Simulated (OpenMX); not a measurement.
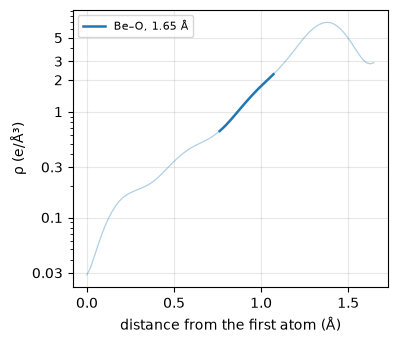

Figure. BeO. Valence electron density along straight lines between neighbouring atoms. Thin, pale parts lie inside the atomic spheres.

Space group P6₃mc.

Method: OpenMX Kohn-Sham DFT of a periodic cell, PBE, OpenMX 2013 PBE set in OpenMX.

In a pseudopotential calculation such maps are meaningful between the atoms, not at the nuclei.

```xyz
4
Lattice="2.6940 0.0000 0.0000 -1.3470 2.3331 0.0000 0.0000 0.0000 4.3930" Properties=species:S:1:pos:R:3 pbc="T T T"
O     1.3470    0.7777    1.6474
O     0.0000    1.5554    3.8439
Be    1.3470    0.7777    0.0000
Be    0.0000    1.5554    2.1965
```

What can be read from the curves?

Be–O (1.65 Å): ρ at the midpoint is about 0.83 e/Å³.

Run time: the PBE single point behind this (4 atoms in its input) took 3.5 min of wall time on one thread of Intel Xeon Platinum 8259CL (Skylake/Cascade Lake). The host was shared with other jobs, which can slow a run.
